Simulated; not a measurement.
Geometry relaxation, with input and output: W$_{12}$Te$_{23}$S (part 1 of 4)

The run: geometry relaxation of W$_{12}$Te$_{23}$S (defect cell, 36 atoms in the cell). Method and program: DFT PBE+D3(BJ), scalar-relativistic, plane waves, PAW, no spin polarisation.

The structure derives from a Materials Project entry. It belongs to a series of runs on one base structure; here: S on a Te site (h), charge +0, atoms relaxed at the host's cell.

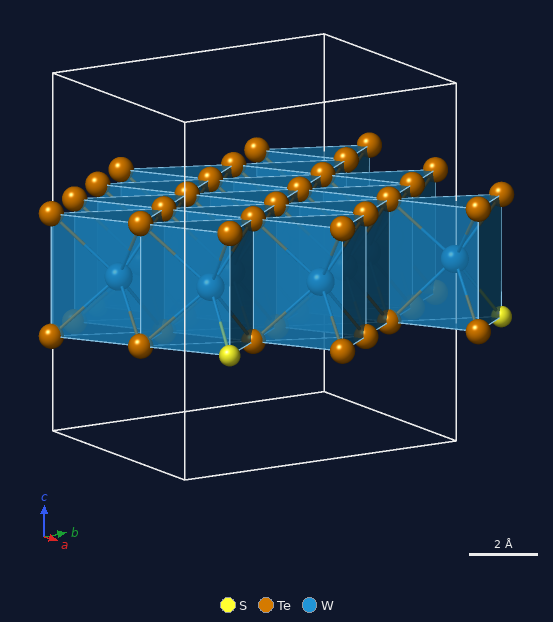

Figure 1. The structure as given in the input (polyhedral view of the cell of the calculation, with the vacuum cut short, seen slightly off an axis; polyhedra are completed across the faces of the cell). An atom can appear more than once, as a periodic image.

### Summary

```csv
quantity,value
outcome,converged
electrons treated,542
free energy,−286076.0430 eV
Fermi energy,2.895 eV
gap on the k-point mesh,1.16 eV
final volume,2220.61 Å³
largest force (length of the vector) at the end,0.004 eV/Å
hardware,"4 threads of Intel Xeon (Granite Rapids), 32 GiB of memory available, shared host"
wall time,7.6 min (CPU time 30 min)
peak memory,8 GiB
```

Notes on the run: the exchange-correlation potential is rough where the density is thin. Spin–orbit coupling is left out, which matters for W.

### Input file
```yaml
crystal:
  lattice:
    - [10.5280100487, -6.0783494356, 0.0]
    - [0.0, 12.1566988712, 0.0]
    - [0.0, 0.0, 17.3504280572]
  atoms:
    - { symbol: S, position: [-0.0025751399, 0.1668557075, 0.8952671712] }
    - { symbol: Te, position: [0.5, 0.1666666667, 0.8948511393] }
    - { symbol: Te, position: [0.3333333333, 0.3333333333, 0.8948511393] }
    - { symbol: Te, position: [0.1666666667, 0.5, 0.8948511393] }
    - { symbol: Te, position: [0.0, 0.6666666667, 0.8948511393] }
    - { symbol: Te, position: [0.8333333333, 0.3333333333, 0.8948511393] }
    - { symbol: Te, position: [0.6666666667, 0.5, 0.8948511393] }
    - { symbol: Te, position: [0.5, 0.6666666667, 0.8948511393] }
    - { symbol: Te, position: [0.3333333333, 0.8333333333, 0.8948511393] }
    - { symbol: Te, position: [0.1666666667, 0.0, 0.8948511393] }
    - { symbol: Te, position: [0.8333333333, 0.8333333333, 0.8948511393] }
    - { symbol: Te, position: [0.6666666667, 0.0, 0.8948511393] }
    - { symbol: Te, position: [0.0, 0.1666666667, 0.1051488607] }
    - { symbol: Te, position: [0.5, 0.1666666667, 0.1051488607] }
    - { symbol: Te, position: [0.3333333333, 0.3333333333, 0.1051488607] }
    - { symbol: Te, position: [0.1666666667, 0.5, 0.1051488607] }
    - { symbol: Te, position: [0.0, 0.6666666667, 0.1051488607] }
    - { symbol: Te, position: [0.8333333333, 0.3333333333, 0.1051488607] }
    - { symbol: Te, position: [0.6666666667, 0.5, 0.1051488607] }
    - { symbol: Te, position: [0.5, 0.6666666667, 0.1051488607] }
    - { symbol: Te, position: [0.3333333333, 0.8333333333, 0.1051488607] }
    - { symbol: Te, position: [0.1666666667, 0.0, 0.1051488607] }
    - { symbol: Te, position: [0.8333333333, 0.8333333333, 0.1051488607] }
    - { symbol: Te, position: [0.6666666667, 0.0, 0.1051488607] }
    - { symbol: W, position: [-0.001954686, -0.0046749111, 0.0057034771] }
    - { symbol: W, position: [0.5, 0.0, 0.0] }
    - { symbol: W, position: [0.3333333333, 0.1666666667, 0.0] }
    - { symbol: W, position: [0.1733681669, 0.3349554093, 0.0022840237] }
    - { symbol: W, position: [0.0, 0.5, 0.0] }
    - { symbol: W, position: [0.8449110159, 0.1701231816, 0.0002892028] }
    - { symbol: W, position: [0.6666666667, 0.3333333333, 0.0] }
    - { symbol: W, position: [0.5, 0.5, 0.0] }
    - { symbol: W, position: [0.3333333333, 0.6666666667, 0.0] }
    - { symbol: W, position: [0.1666666667, 0.8333333333, 0.0] }
    - { symbol: W, position: [0.8333333333, 0.6666666667, 0.0] }
    - { symbol: W, position: [0.6666666667, 0.8333333333, 0.0] }
  host:
    lattice:
      - [3.5093366829, 0.0, 0.0]
      - [-1.7546683414, 3.0391747178, 0.0]
      - [0.0, 0.0, 17.3504280572]
    atoms:
      - { symbol: Te, position: [0.3333333333, 0.6666666667, 0.8948511393] }
      - { symbol: Te, position: [0.3333333333, 0.6666666667, 0.1051488607] }
      - { symbol: W, position: [0.0, 0.0, 0.0] }
basis:
  ecutwfc: 420
  xc_grid: 2
kpoints:
  mp_grid: { grid: [2, 2, 2], shift: [0.0, 0.0, 0.0] }
hamiltonian:
  xc: pbe
  dispersion: d3bj
scf:
  occupations: { method: gaussian, width: 0.01 }
output:
  forces: true
  stress: false
  eigenvalues: true
  charged_corrections:
    defect_position: [0.0, 0.16666667, 0.89485114]
    epsilon: [[8.4701, 0.0, 0.0], [0.0, 8.4701, 0.0], [0.0, 0.0, 1.5764]]
  write_density: true
  write_potential: true
  elf: true
  volumetric_format: npy
relax:
  adjacent_minimum: "off"
  f_tol: 0.025
  max_steps: 45
```

Launched with:
```bash
dft run input.yaml --threads 4 --pin off --max-ram 10240MiB --backend cpu --events-out ev --progress --plain --runs-dir out
```

### Log
```
Engine: dft, x86_64-unknown-linux-gnu
Pseudopotentials: kind: paw
Pseudopotential: S, paw, valence charge 6, recommended cutoff 420 eV (normal), S.paw
Pseudopotential: Te, paw, valence charge 16, recommended cutoff 420 eV (normal), Te.paw
Pseudopotential: W, paw, valence charge 14, recommended cutoff 420 eV (normal), W.paw
Functional definition: PBE
  parameter kappa = 0.804
  parameter beta = 0.06672455060314922
  exchange = pbe_x(kappa = kappa, mu = beta*pi^2/3)
  correlation = pbe_c(beta = beta)
Crystal: 36 atoms, lattice volume = 2220.609 Å³
Basis set: ecut = 420 eV, 43431 PW (Γ), exchange–correlation on 180×180×240 points (8 copies of the dense FFT grid, shifted against one another)
Bands: 326, of which v1, the nominal top of the filled ones, is band 271 counted from 1 (270 counted from 0)
Symmetry: 1 space group operations
Space group: P1 (ITA 1), of the structure as read, at distance tolerance 1.3e-4 Å
k-points: 8
Non-local potential: S, projectors of the file, l = 0: 2, l = 1: 2, l = 2: 2
Non-local potential: Te, projectors of the file, l = 0: 2, l = 1: 2, l = 2: 2, l = 3: 2
Non-local potential: W, projectors of the file, l = 0: 3, l = 1: 2, l = 2: 2, l = 3: 1
PAW form: soft (Blöchl's): semilocal exchange-correlation on the pseudo side does not see the compensation charge
PAW one-centre angular grid: S, 110 points (default); XC on 64 Gauss nodes
PAW one-centre angular grid: Te, 590 points (default); XC on 64 Gauss nodes
PAW one-centre angular grid: W, 590 points (default); XC on 64 Gauss nodes
Initial density: superposition of atomic densities (neutral atoms: chi_scale 0, normalization atom), corrected by the library's trained network
Initial wavefunctions: pseudopotential atomic-orbital guess
Functional: x = pbe(κ = 0.804, μ = 0.2195149727645171), c = pbe(β = 0.06672455060314922)
SCF iter   1: F=—  HF=-286074.587733 eV  |F-HF|=—  |Δ(HF+E_count)|=         —  Δρ=2.97e-3  dr2=1.14e-1  ethr=1.77e-3  ⟨swp⟩=8.0  Hψ=10905  notcnv=0
preconditioner: auto → Resta (q_TF=auto, 2.157 Å⁻¹)  ε∞=3.5  [insulator: Δε(μ)=1.144 eV  Ē_g=7.377 eV  σ=0.010 eV  W_gap=1.00  n_scr=376 (ndim 8)  ℏωp=11.6 eV  f_vac=0.576  D(μ)=0.00/eV (n_scr^D=0)  ε∞_Penn≈3.5  vacuum switching on, ρ_ref=3.9e-3 e/Å³]
SCF iter   2: F=—  HF=-286074.633793 eV  |F-HF|=—  |Δ(HF+E_count)|=   4.61e-2  Δρ=1.72e-3  dr2=6.35e-2  ethr=2.11e-5  ⟨swp⟩=3.0  Hψ=5232  notcnv=0  defer=360
SCF iter   3: F=—  HF=-286074.663682 eV  |F-HF|=—  |Δ(HF+E_count)|=   2.99e-2  Δρ=1.32e-3  dr2=1.28e-1  ethr=1.17e-5  ⟨swp⟩=4.0  Hψ=3103  notcnv=0  defer=360
SCF iter   4: F=—  HF=-286074.660757 eV  |F-HF|=—  |Δ(HF+E_count)|=   2.92e-3  Δρ=2.08e-4  dr2=2.51e-3  ethr=1.17e-5  ⟨swp⟩=3.6  Hψ=3081  notcnv=0  defer=360
SCF iter   5: F=—  HF=-286074.661782 eV  |F-HF|=—  |Δ(HF+E_count)|=   1.02e-3  Δρ=2.00e-4  dr2=3.17e-3  ethr=4.63e-7  ⟨swp⟩=2.0  Hψ=3280  notcnv=0  defer=360
SCF iter   6: F=—  HF=-286074.661606 eV  |F-HF|=—  |Δ(HF+E_count)|=   1.75e-4  Δρ=6.60e-5  dr2=3.12e-4  ethr=4.63e-7  ⟨swp⟩=2.0  Hψ=2903  notcnv=0  defer=360
SCF iter   7: F=—  HF=-286074.661611 eV  |F-HF|=—  |Δ(HF+E_count)|=   4.58e-6  Δρ=3.47e-5  dr2=9.57e-5  ethr=5.75e-8  ⟨swp⟩=2.0  Hψ=2915  notcnv=0  defer=360
SCF iter   8: F=—  HF=-286074.661610 eV  |F-HF|=—  |Δ(HF+E_count)|=   6.10e-7  Δρ=2.44e-5  dr2=3.24e-5  ethr=1.77e-8  ⟨swp⟩=2.0  Hψ=2999  notcnv=0  defer=360
SCF iter   9: F=—  HF=-286074.661612 eV  |F-HF|=—  |Δ(HF+E_count)|=   1.92e-6  Δρ=1.37e-5  dr2=1.68e-5  ethr=2.88e-9  ⟨swp⟩=22.2  Hψ=28775  notcnv=0
SCF iter  10: F=-286074.661612 eV  HF=-286074.661611 eV  |F-HF|=1.81e-7  |Δ(HF+E_count)|=   9.19e-7  Δρ=5.36e-6  dr2=8.47e-7  ethr=2.88e-9  ⟨swp⟩=14.6  Hψ=19471  notcnv=0
SCF 1 converged in 10 iterations: F = -286074.661612 eV  dr2 = 8.47e-7
  greatest PAW one-centre occupation: 1.000 electrons in one spin orbital (limit 2), on the W atom at site 29 (counted from 0), in its partial waves of l = 0
relax step   1: F+E_penalty+E_count = -286074.66161159 eV  Δ(F+E_penalty+E_count) = +0.000e0 eV  max|allowed force component| = 3.378e0 eV/Å  Δτ_max = 0.0000 Å  (10 SCF iters, dr2 threshold 1.56e-5 eV, accepted)
Initial density: handed on by an earlier stage of this run
Initial wavefunctions: those handed on with the density
iter 1 solved again at ethr=4.51e-5 eV; its pass at ethr=3.10e-3 eV (dr2=2.44e-1 eV) is discarded
SCF iter   1: F=—  HF=-286075.806158 eV  |F-HF|=—  |Δ(HF+E_count)|=         —  Δρ=2.65e-3  dr2=2.59e-1  ethr=4.51e-5  ⟨swp⟩=2.9  Hψ=8175  notcnv=0  defer=364
preconditioner: auto → Resta (q_TF=auto, 2.157 Å⁻¹)  ε∞=3.4  [insulator: Δε(μ)=1.156 eV  Ē_g=7.411 eV  σ=0.010 eV  W_gap=1.00  n_scr=376 (ndim 8)  ℏωp=11.6 eV  f_vac=0.577  D(μ)=0.00/eV (n_scr^D=0)  ε∞_Penn≈3.4  vacuum switching on, ρ_ref=4.0e-3 e/Å³]
SCF iter   2: F=—  HF=-286075.781873 eV  |F-HF|=—  |Δ(HF+E_count)|=   2.43e-2  Δρ=1.87e-3  dr2=2.44e-1  ethr=4.51e-5  ⟨swp⟩=4.0  Hψ=4171  notcnv=0  defer=364
SCF iter   3: F=—  HF=-286075.768394 eV  |F-HF|=—  |Δ(HF+E_count)|=   1.35e-2  Δρ=1.30e-3  dr2=1.16e-1  ethr=4.50e-5  ⟨swp⟩=3.8  Hψ=3124  notcnv=0  defer=364
SCF iter   4: F=—  HF=-286075.759474 eV  |F-HF|=—  |Δ(HF+E_count)|=   8.92e-3  Δρ=5.50e-4  dr2=1.86e-2  ethr=2.15e-5  ⟨swp⟩=3.0  Hψ=2788  notcnv=0  defer=364
SCF iter   5: F=—  HF=-286075.758219 eV  |F-HF|=—  |Δ(HF+E_count)|=   1.25e-3  Δρ=1.90e-4  dr2=1.13e-3  ethr=3.44e-6  ⟨swp⟩=2.0  Hψ=3750  notcnv=0  defer=364
SCF iter   6: F=—  HF=-286075.758284 eV  |F-HF|=—  |Δ(HF+E_count)|=   6.45e-5  Δρ=1.00e-4  dr2=6.63e-4  ethr=2.09e-7  ⟨swp⟩=2.0  Hψ=3108  notcnv=0  defer=364
SCF iter   7: F=-286075.758257 eV  HF=-286075.758252 eV  |F-HF|=5.42e-6  |Δ(HF+E_count)|=   3.23e-5  Δρ=3.73e-5  dr2=3.54e-5  ethr=1.85e-8  ⟨swp⟩=22.8  Hψ=28093  notcnv=0
SCF 2 converged in 7 iterations: F = -286075.758257 eV  dr2 = 3.54e-5
  greatest PAW one-centre occupation: 1.000 electrons in one spin orbital (limit 2), on the W atom at site 27 (counted from 0), in its partial waves of l = 0
relax step   2: F+E_penalty+E_count = -286075.75825694 eV  Δ(F+E_penalty+E_count) = -1.097e0 eV  max|allowed force component| = 1.721e0 eV/Å  Δτ_max = 0.1949 Å  (7 SCF iters, dr2 threshold 1.00e-4 eV, accepted)
SCF iter   1: F=—  HF=-286076.040328 eV  |F-HF|=—  |Δ(HF+E_count)|=         —  Δρ=2.57e-3  dr2=1.40e-1  ethr=4.85e-4  ⟨swp⟩=5.0  Hψ=4822  notcnv=0  defer=364
preconditioner: auto → Resta (q_TF=auto, 2.157 Å⁻¹)  ε∞=3.4  [insulator: Δε(μ)=1.145 eV  Ē_g=7.427 eV  σ=0.010 eV  W_gap=1.00  n_scr=376 (ndim 8)  ℏωp=11.6 eV  f_vac=0.577  D(μ)=0.00/eV (n_scr^D=0)  ε∞_Penn≈3.4  vacuum switching on, ρ_ref=4.0e-3 e/Å³]
SCF iter   2: F=—  HF=-286076.026644 eV  |F-HF|=—  |Δ(HF+E_count)|=   1.37e-2  Δρ=1.61e-3  dr2=1.09e-1  ethr=2.59e-5  ⟨swp⟩=3.0  Hψ=4060  notcnv=0  defer=364
SCF iter   3: F=—  HF=-286076.029447 eV  |F-HF|=—  |Δ(HF+E_count)|=   2.80e-3  Δρ=1.40e-3  dr2=1.63e-1  ethr=2.01e-5  ⟨swp⟩=4.5  Hψ=4518  notcnv=0  defer=364
SCF iter   4: F=—  HF=-286076.015882 eV  |F-HF|=—  |Δ(HF+E_count)|=   1.36e-2  Δρ=2.19e-4  dr2=1.51e-3  ethr=2.01e-5  ⟨swp⟩=3.8  Hψ=3064  notcnv=0  defer=364
SCF iter   5: F=—  HF=-286076.016481 eV  |F-HF|=—  |Δ(HF+E_count)|=   6.00e-4  Δρ=1.15e-4  dr2=6.20e-4  ethr=2.79e-7  ⟨swp⟩=2.0  Hψ=3489  notcnv=0  defer=364
SCF iter   6: F=—  HF=-286076.016460 eV  |F-HF|=—  |Δ(HF+E_count)|=   2.10e-5  Δρ=5.68e-5  dr2=1.33e-4  ethr=1.14e-7  ⟨swp⟩=2.0  Hψ=2914  notcnv=0  defer=364
SCF iter   7: F=-286076.016450 eV  HF=-286076.016462 eV  |F-HF|=1.19e-5  |Δ(HF+E_count)|=   1.62e-6  Δρ=2.87e-5  dr2=3.13e-5  ethr=1.85e-8  ⟨swp⟩=21.9  Hψ=26286  notcnv=0
SCF 3 converged in 7 iterations: F = -286076.016450 eV  dr2 = 3.13e-5
relax step   3: F+E_penalty+E_count = -286076.01644992 eV  Δ(F+E_penalty+E_count) = -2.582e-1 eV  max|allowed force component| = 7.272e-1 eV/Å  Δτ_max = 0.1555 Å  (7 SCF iters, dr2 threshold 1.00e-4 eV, accepted)
SCF iter   1: F=—  HF=-286076.043793 eV  |F-HF|=—  |Δ(HF+E_count)|=         —  Δρ=6.18e-4  dr2=9.23e-3  ethr=1.31e-5  ⟨swp⟩=4.0  Hψ=6006  notcnv=0  defer=364
preconditioner: auto → Resta (q_TF=auto, 2.157 Å⁻¹)  ε∞=3.4  [insulator: Δε(μ)=1.157 eV  Ē_g=7.429 eV  σ=0.010 eV  W_gap=1.00  n_scr=376 (ndim 8)  ℏωp=11.6 eV  f_vac=0.577  D(μ)=0.00/eV (n_scr^D=0)  ε∞_Penn≈3.4  vacuum switching on, ρ_ref=4.0e-3 e/Å³]
SCF iter   2: F=—  HF=-286076.042625 eV  |F-HF|=—  |Δ(HF+E_count)|=   1.17e-3  Δρ=3.72e-4  dr2=5.85e-3  ethr=1.70e-6  ⟨swp⟩=2.0  Hψ=3924  notcnv=0  defer=364
SCF iter   3: F=—  HF=-286076.042727 eV  |F-HF|=—  |Δ(HF+E_count)|=   1.02e-4  Δρ=3.23e-4  dr2=8.24e-3  ethr=1.08e-6  ⟨swp⟩=2.8  Hψ=3518  notcnv=0  defer=364
SCF iter   4: F=—  HF=-286076.042041 eV  |F-HF|=—  |Δ(HF+E_count)|=   6.87e-4  Δρ=7.27e-5  dr2=1.69e-4  ethr=1.08e-6  ⟨swp⟩=2.0  Hψ=3192  notcnv=0  defer=364
SCF iter   5: F=-286076.041981 eV  HF=-286076.042033 eV  |F-HF|=5.17e-5  |Δ(HF+E_count)|=   7.39e-6  Δρ=3.68e-5  dr2=6.55e-5  ethr=1.74e-8  ⟨swp⟩=20.0  Hψ=27369  notcnv=0
SCF 4 converged in 5 iterations: F = -286076.041981 eV  dr2 = 6.55e-5
  greatest PAW one-centre occupation: 1.000 electrons in one spin orbital (limit 2), on the W atom at site 24 (counted from 0), in its partial waves of l = 0
relax step   4: F+E_penalty+E_count = -286076.04198148 eV  Δ(F+E_penalty+E_count) = -2.553e-2 eV  max|allowed force component| = 6.429e-2 eV/Å  Δτ_max = 0.0380 Å  (5 SCF iters, dr2 threshold 9.44e-5 eV, accepted)
SCF iter   1: F=—  HF=-286076.042047 eV  |F-HF|=—  |Δ(HF+E_count)|=         —  Δρ=2.84e-4  dr2=1.44e-3  ethr=4.54e-6  ⟨swp⟩=3.0  Hψ=4417  notcnv=0  defer=364
preconditioner: auto → Resta (q_TF=auto, 2.157 Å⁻¹)  ε∞=3.4  [insulator: Δε(μ)=1.147 eV  Ē_g=7.430 eV  σ=0.010 eV  W_gap=1.00  n_scr=376 (ndim 8)  ℏωp=11.6 eV  f_vac=0.577  D(μ)=0.00/eV (n_scr^D=0)  ε∞_Penn≈3.4  vacuum switching on, ρ_ref=4.0e-3 e/Å³]
SCF iter   2: F=—  HF=-286076.041870 eV  |F-HF|=—  |Δ(HF+E_count)|=   1.77e-4  Δρ=1.65e-4  dr2=7.54e-4  ethr=2.65e-7  ⟨swp⟩=2.0  Hψ=3761  notcnv=0  defer=364
SCF iter   3: F=—  HF=-286076.041935 eV  |F-HF|=—  |Δ(HF+E_count)|=   6.47e-5  Δρ=1.41e-4  dr2=1.78e-3  ethr=1.39e-7  ⟨swp⟩=2.0  Hψ=2952  notcnv=0  defer=364  recentre
SCF iter   4: F=—  HF=-286076.041800 eV  |F-HF|=—  |Δ(HF+E_count)|=   1.35e-4  Δρ=3.56e-5  dr2=2.24e-5  ethr=1.39e-7  ⟨swp⟩=2.0  Hψ=2910  notcnv=0  defer=364
SCF iter   5: F=—  HF=-286076.042460 eV  |F-HF|=—  |Δ(HF+E_count)|=   6.60e-4  Δρ=1.03e-5  dr2=1.08e-5  ethr=4.14e-9  ⟨swp⟩=3.0  Hψ=3305  notcnv=0  defer=364
SCF iter   6: F=—  HF=-286076.042459 eV  |F-HF|=—  |Δ(HF+E_count)|=   6.89e-7  Δρ=4.96e-6  dr2=7.92e-7  ethr=1.99e-9  ⟨swp⟩=2.0  Hψ=2844  notcnv=0  defer=364
SCF iter   7: F=—  HF=-286076.042459 eV  |F-HF|=—  |Δ(HF+E_count)|=   5.39e-8  Δρ=2.93e-6  dr2=4.32e-7  ethr=1.46e-10  ⟨swp⟩=3.0  Hψ=3329  notcnv=0  defer=364
SCF iter   8: F=-286076.042459 eV  HF=-286076.042459 eV  |F-HF|=7.97e-9  |Δ(HF+E_count)|=   7.33e-9  Δρ=1.02e-6  dr2=3.60e-8  ethr=1.85e-11  ⟨swp⟩=16.2  Hψ=21120  notcnv=0
SCF 5 converged in 8 iterations: F = -286076.042459 eV  dr2 = 3.60e-8
  greatest PAW one-centre occupation: 0.999 electrons in one spin orbital (limit 2), on the W atom at site 24 (counted from 0), in its partial waves of l = 0
relax step   5: F+E_penalty+E_count = -286076.04245903 eV  Δ(F+E_penalty+E_count) = -4.775e-4 eV  max|allowed force component| = 3.561e-2 eV/Å  Δτ_max = 0.0109 Å  (8 SCF iters, accepted)
SCF iter   1: F=—  HF=-286076.042496 eV  |F-HF|=—  |Δ(HF+E_count)|=         —  Δρ=1.52e-4  dr2=5.77e-4  ethr=6.67e-7  ⟨swp⟩=3.0  Hψ=4526  notcnv=0  defer=364
SCF iter   2: F=—  HF=-286076.042426 eV  |F-HF|=—  |Δ(HF+E_count)|=   6.95e-5  Δρ=9.43e-5  dr2=3.26e-4  ethr=1.06e-7  ⟨swp⟩=2.0  Hψ=3725  notcnv=0  defer=364
SCF iter   3: F=—  HF=-286076.042450 eV  |F-HF|=—  |Δ(HF+E_count)|=   2.37e-5  Δρ=8.58e-5  dr2=6.35e-4  ethr=6.02e-8  ⟨swp⟩=2.0  Hψ=2976  notcnv=0  defer=364
SCF iter   4: F=—  HF=-286076.042404 eV  |F-HF|=—  |Δ(HF+E_count)|=   4.62e-5  Δρ=1.75e-5  dr2=6.43e-6  ethr=6.02e-8  ⟨swp⟩=2.0  Hψ=2890  notcnv=0  defer=364
SCF iter   5: F=—  HF=-286076.043035 eV  |F-HF|=—  |Δ(HF+E_count)|=   6.31e-4  Δρ=1.03e-5  dr2=8.66e-6  ethr=1.19e-9  ⟨swp⟩=3.0  Hψ=3486  notcnv=0  defer=364
SCF iter   6: F=—  HF=-286076.043034 eV  |F-HF|=—  |Δ(HF+E_count)|=   6.89e-7  Δρ=2.90e-6  dr2=3.09e-7  ethr=1.19e-9  ⟨swp⟩=2.0  Hψ=2912  notcnv=0  defer=364
SCF iter   7: F=—  HF=-286076.043034 eV  |F-HF|=—  |Δ(HF+E_count)|=   1.01e-8  Δρ=1.30e-6  dr2=1.29e-7  ethr=1.85e-11  ⟨swp⟩=17.2  Hψ=20917  notcnv=0
SCF iter   8: F=-286076.043034 eV  HF=-286076.043034 eV  |F-HF|=4.13e-9  |Δ(HF+E_count)|=   1.28e-9  Δρ=4.99e-7  dr2=1.04e-8  ethr=1.85e-11  ⟨swp⟩=9.0  Hψ=15908  notcnv=0
SCF 6 converged in 8 iterations: F = -286076.043034 eV  dr2 = 1.04e-8
relax step   6: F+E_penalty+E_count = -286076.04303406 eV  Δ(F+E_penalty+E_count) = -5.750e-4 eV  max|allowed force component| = 3.578e-3 eV/Å  Δτ_max = 0.0062 Å  (8 SCF iters, accepted)
```

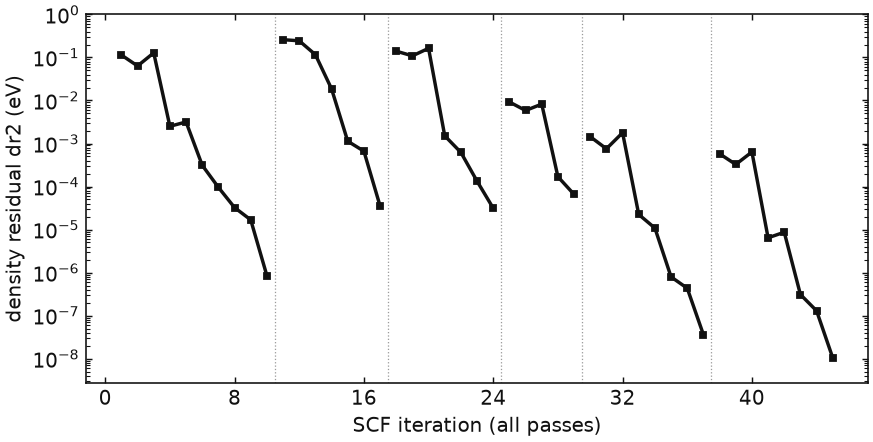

Figure 2. Convergence of the self-consistent field: density residual dr2 against the SCF iteration. The dotted lines part the SCF passes of the relaxation: geometry steps, rejected trials and re-solves on a re-selected basis. The 6 passes take 5 to 10 iterations each, 45 in all.

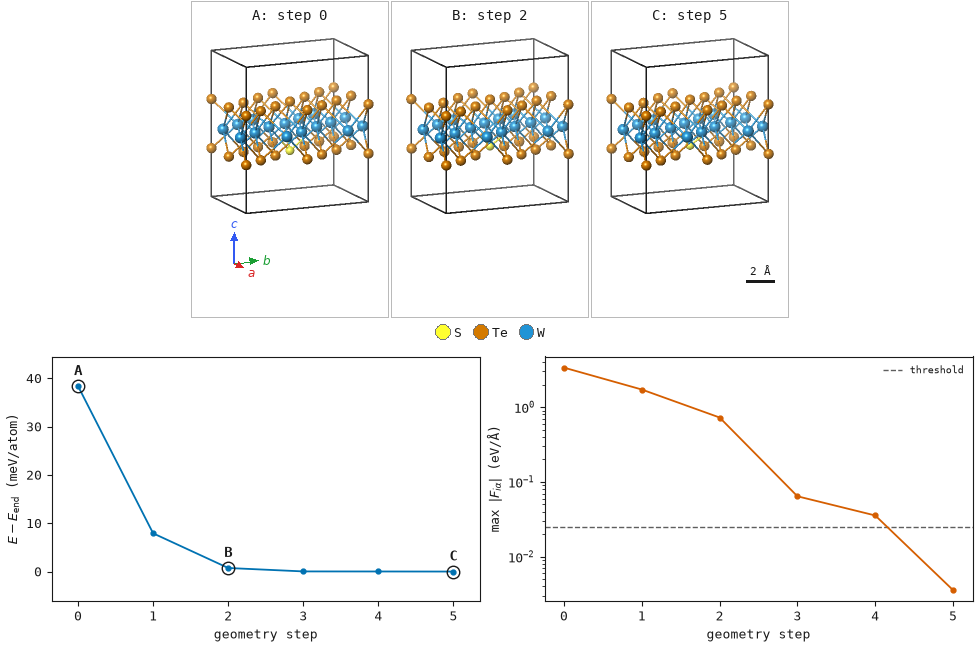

Figure 3. Frames of the relaxation (ball-and-stick view of the cell of the calculation, with the vacuum cut short (origin shifted), seen slightly off an axis) above the curves, on which the letters mark them (the first geometry is step 0 here and step 1 in the log).
